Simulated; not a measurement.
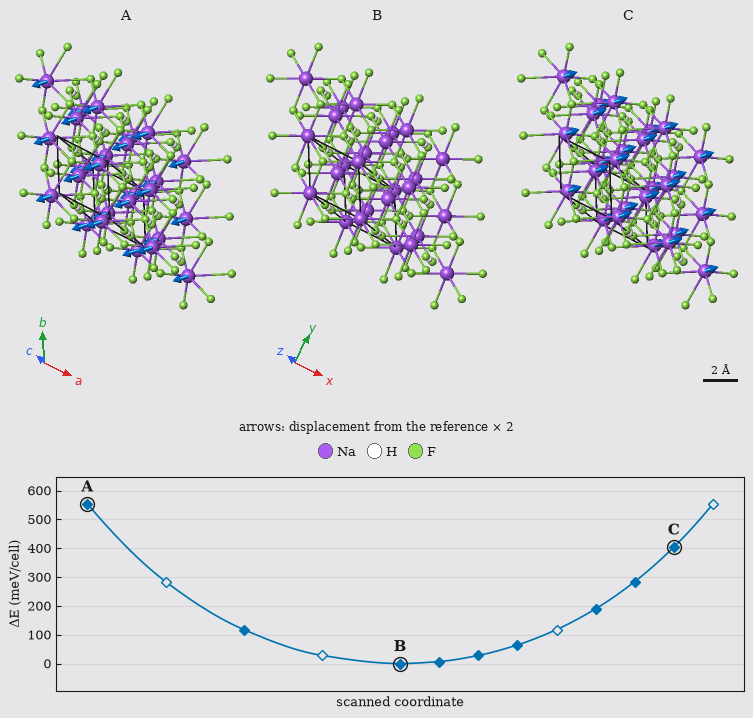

Frames of a one-coordinate scan of crystalline NaHF2 (R-3m). Hollow markers are points alike by symmetry, not computed again. A ball-and-stick model of the conventional cell (3 times the calculation's cell), repeated 2 × 2 × 1 with one cell outlined, seen along the c axis, with a slight tilt. Blue arrows: displacements from the reference. Lengths and directions refer to the drawn axes.

Computed with DFT PBEsol, scalar-relativistic, plane waves, PAW. Set-up: plane-wave cutoff 420 eV; k-point mesh 12 × 12 × 12; occupations gaussian; smearing width 0.05 eV; no spin polarisation. Energies (free energies at the smearing named) are counted from the cell as listed in its source, which wasn't relaxed.

Question: Which coordinate changes from frame to frame?

Answer: The whole Na sublattice is shifted rigidly, along Cartesian [1 1 0], all else fixed. In the frames the displacement is −0.50 Å (A), 0.00 Å (B), 0.4375 Å (C). Of the computed points the lowest is at the displacement 0.00 Å, 0 meV/cell. A fit over the points gives a curvature at zero of about 3.6 eV/Å² per cell. The well is symmetric. The distortion takes the space group from R-3m to P1.

Cost: 9 of the runs behind this (PBEsol single point; inputs of 4 atoms) took 6 to 70 s of wall time each (median 47 s), on one thread of Arm Neoverse V1. Launch command: `dft run input.yaml --threads 1 --pin off --max-ram 2560MiB --backend cpu --events-out ev --progress --plain --runs-dir out`. The hosts were shared, and the program was a development build.
